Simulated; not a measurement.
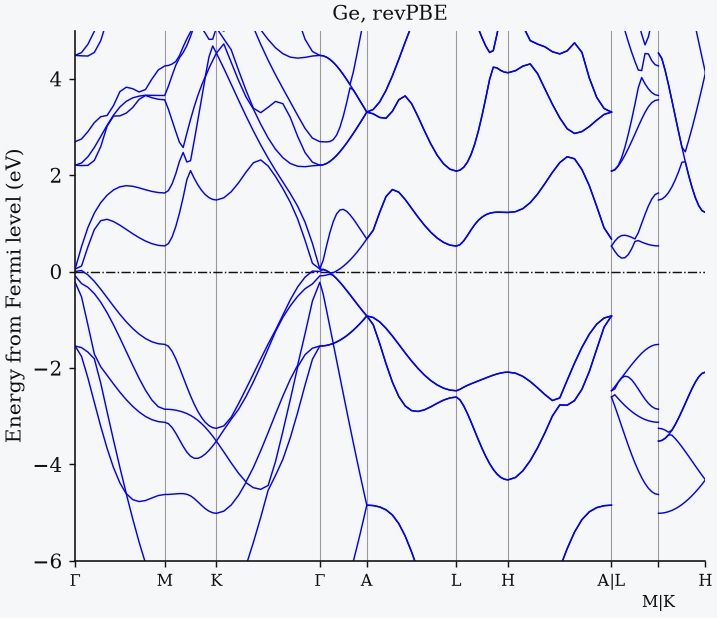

Write a caption that states what the plot shows.

Band structure of hexagonal-diamond (lonsdaleite-type) Ge, space group P6_3/mmc (No. 194), 4 atoms in the cell (a = 3.998 Å, c = 6.599 Å (hexagonal axes)). Method: revPBE, built-in PAW, no spin polarisation, no spin-orbit coupling, 8×8×4 k mesh, 420 eV cutoff, Fermi-Dirac smearing of 0.05 eV. Energies are counted from the Fermi level.

A metal: bands cross the Fermi level along this path. At H the nearest levels lie 2.09 eV below and 1.23 eV above the Fermi level.

The bands touch or lie closer than the smearing at an even electron count, and semilocal functionals can close small gaps, so the real material need not be a metal. The PAW data sets were made with another functional. The cell is at 4 GPa in this functional. This isn't the form of Ge at room conditions, which is diamond. Bands are joined in order of energy, so crossings between the computed points show as kinks or gaps.

Time and hardware: a run of the revPBE band structure behind this (4 atoms in its input) took 14 s on one thread of Intel Xeon at 2.3 GHz, with a peak memory of 0.5 GiB. The host was shared, so the time is rough. The program was a development build.
